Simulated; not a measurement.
A series of calculations on Ca2AsI

Part 1: Relaxation

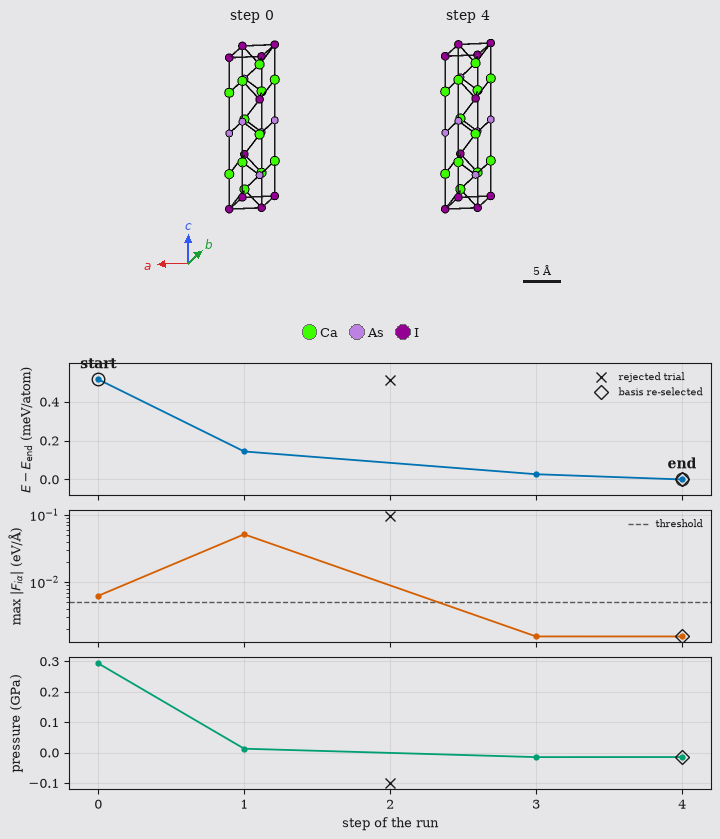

First and last geometry of a relaxation of a crystal of Ca2AsI (set up in R-3m), with the history of the run. A ball-and-stick model of the conventional cell (3 times the calculation's cell), seen from a free direction. Lengths and directions refer to the drawn axes.

Computed with DFT PBE, scalar-relativistic, plane waves, PAW.

Input file:
```yaml
crystal:
  lattice:
    - [2.1984991988, 1.2693041043, 7.43]
    - [-2.1984991988, 1.2693041043, 7.43]
    - [0.0, -2.5386082085, 7.43]
  atoms:
    - { symbol: Ca, position: [0.2313, 0.2313, 0.2313] }
    - { symbol: Ca, position: [0.7687, 0.7687, 0.7687] }
    - { symbol: As, position: [0.5, 0.5, 0.5] }
    - { symbol: I, position: [0.0, 0.0, 0.0] }
basis:
  ecutwfc: 420
kpoints:
  mp_grid: { grid: [9, 9, 9] }
hamiltonian:
  xc: pbe
scf:
  occupations: { method: gaussian, width: 0.02 }
output:
  forces: true
  stress: true
  eigenvalues: true
relax:
  adjacent_minimum: "off"
  f_tol: 0.005
  max_steps: 80
  cell: { stress_tol: 0.05 }
```

Read the history and describe the run.

Answer. It converged. Over 2 accepted moves (4 points after the start) the energy falls by 0.5 meV per atom. Largest force component: 0.0063 eV/Å at the start, 0.0016 eV/Å at the end. The pressure goes from 0.29 to −0.01 GPa. The line search rejected the trial step at point 2 of the run, counted from 0. At 1 point the geometry stayed and the basis and grid were re-selected for the new cell (energy shift of less than 0.05 meV per atom at most each time). The largest moves relative to the cell, 0.007 Å, are those of Ca1 and Ca2. Ca2 goes along +c. I and As stay in place. The drawn cell changes as follows: a = b 4.397 → 4.400 Å (+0.1 %), c 22.290 → 22.512 Å (+1.0 %); the volume changes by +1.1 %. Among the contacts that change: Ca1–I4 3.408 → 3.430 Å, Ca1–As3 2.919 → 2.924 Å. The space group stays R-3m (No. 166).

```csv
step,"E − E(0), meV/atom","largest force component, eV/Å","pressure, GPa","volume, Å³/atom",note
0,0.00,0.0063,0.29,31.101,
1,-0.37,0.0517,0.01,31.350,
2,0.00,0.0957,-0.10,31.660,rejected
3,-0.49,0.0016,-0.01,31.447,
4,-0.52,0.0016,-0.01,31.447,"same geometry, new basis"
```

Part 2: Relaxation

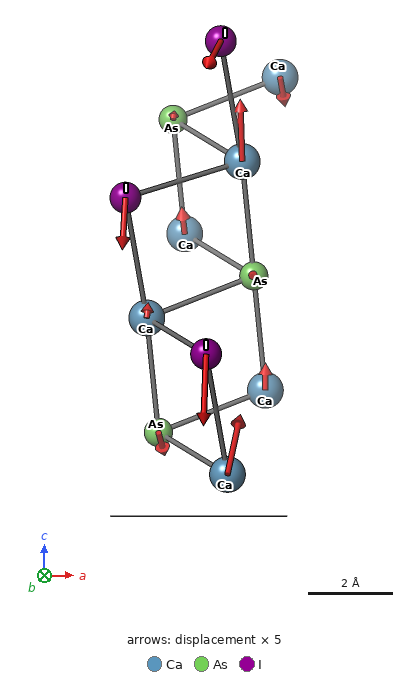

A relaxation of a slab of composition Ca$_{2}$AsI (cut from the R-3m phase). The starting structure is drawn; red arrows show the displacements, 5 times their true length.

A ball-and-stick model of the cell of the calculation, outlined in the plane, without the vacuum, seen along the b axis.

Case: (1 0 1) slab, atoms relaxed. The slab is the (1 0 1) face of Ca2AsI.

These are results of an electronic-structure code, DFT PBE, scalar-relativistic, plane waves, PAW, not measurements.

The input:
```yaml
crystal:
  lattice:
    - [4.3995844706, 0.0, 0.0]
    - [-2.1997922353, 7.6106804756, 0.0]
    - [0.0, 0.0, 25.4024748598]
  atoms:
    - { symbol: Ca, position: [0.6631898522, 0.3263797044, 0.2952468231] }
    - { symbol: As, position: [0.2708860522, 0.5417721045, 0.3350328384] }
    - { symbol: Ca, position: [0.8785822523, 0.7571645046, 0.3748188538] }
    - { symbol: I, position: [0.5417721045, 0.083544209, 0.4089769061] }
    - { symbol: Ca, position: [0.2049619567, 0.4099239134, 0.4431349585] }
    - { symbol: As, position: [0.8126581567, 0.6253163135, 0.4829209738] }
    - { symbol: Ca, position: [0.4203543568, 0.8407087136, 0.5227069892] }
    - { symbol: I, position: [0.083544209, 0.167088418, 0.5568650415] }
    - { symbol: Ca, position: [0.7467340612, 0.4934681224, 0.5910230939] }
    - { symbol: As, position: [0.3544302612, 0.7088605225, 0.6308091092] }
    - { symbol: Ca, position: [0.9621264613, 0.9242529226, 0.6705951246] }
    - { symbol: I, position: [0.6253163135, 0.250632627, 0.7047531769] }
basis:
  ecutwfc: 420
kpoints:
  mp_grid: { grid: [6, 4, 1] }
hamiltonian:
  xc: pbe
scf:
  occupations: { method: gaussian, width: 0.05 }
output:
  forces: true
  eigenvalues: true
relax:
  adjacent_minimum: "off"
  f_tol: 0.02
  max_steps: 60
efield:
  axis: 3
  dipole_correction: true
```

Q: What happened in the run?

A: The energy falls by 0.675 eV per cell of the calculation in 6 geometry steps. Largest force component: 0.84 eV/Å at the start, 0.0079 eV/Å at the end. The atom that moves furthest relative to the layer's centre is Ca1 (0.37 Å at 38° to the normal (+c side)). By element the largest moves are Ca 0.37 Å, I 0.35 Å, As 0.16 Å. The lattice vectors keep their values. Near-neighbour distances that change, for instance: I4–Ca7 3.430 → 3.850 Å, Ca1–I4 3.430 → 3.092 Å, As6–Ca9 2.924 → 3.200 Å, Ca11–I12 3.430 → 3.193 Å. Bond angles that change, for instance: Ca7–I8–Ca9 180.0° → 165.0°, Ca1–I4–Ca3 100.2° → 114.9°, Ca1–I4–Ca7 180.0° → 165.5°.

Part 3: A change

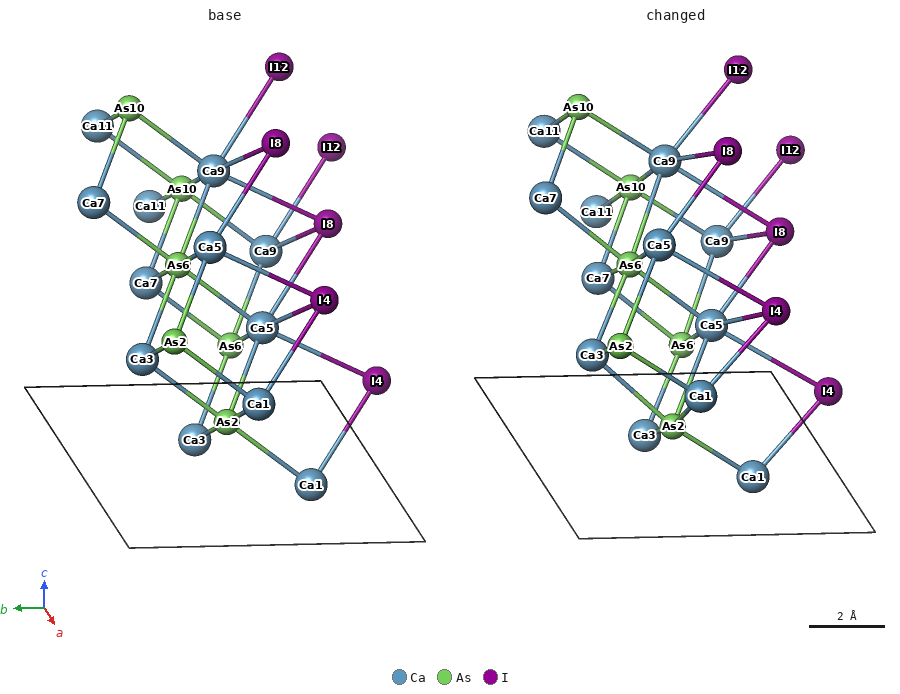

Left: a (1 0 1) slab of Ca$_{2}$AsI as cut from the relaxed bulk. Right: the same structure after one change, at the same scale. Style: ball-and-stick. Shown: the 2 × 1 repeat of the cell, outlined in the plane, without the vacuum, from a free direction.

Method: DFT PBE, scalar-relativistic, plane waves, PAW. (plane-wave cutoff 420 eV; occupations gaussian; no spin polarisation) The k-mesh is chosen for each cell (9×9×9, 6×4×1). Smearing widths differ between the runs.

The atoms of the slab are relaxed at the bulk's in-plane cell.

Question: What does the change do?

Answer: The surface energy (mean of the two faces) falls from 0.76 to 0.60 J/m². The top spacing, between the I and Ca planes, goes from 0.87 to 0.88 Å (+1.3 %), the bottom one (Ca to As) from 1.01 to 0.60 Å (−40.2 %). The cell doesn't change. The atom that moves furthest relative to the layer's centre is Ca1 (0.37 Å at 38° to the normal (+c side)). By element the largest moves are Ca 0.37 Å, I 0.35 Å, As 0.16 Å. Some distances before and after: Ca–I 3.430 → 3.092 to 3.850 Å, As–Ca 2.924 → 2.745 to 3.200 Å.

Wall time of the runs, where recorded: PBE cell relaxation (4 atoms), 85 s on one thread of Intel Xeon at 2.5 GHz (Skylake/Cascade Lake); PBE single point (2 runs, 4 to 12 atoms), 45 s to 2.9 min each on one thread (processor not recorded); PBE relaxation (12 atoms), 18 min on one thread (processor not recorded). Each time covers all that its run computed. Some hosts were shared, so the times are rough. The program was a development build.
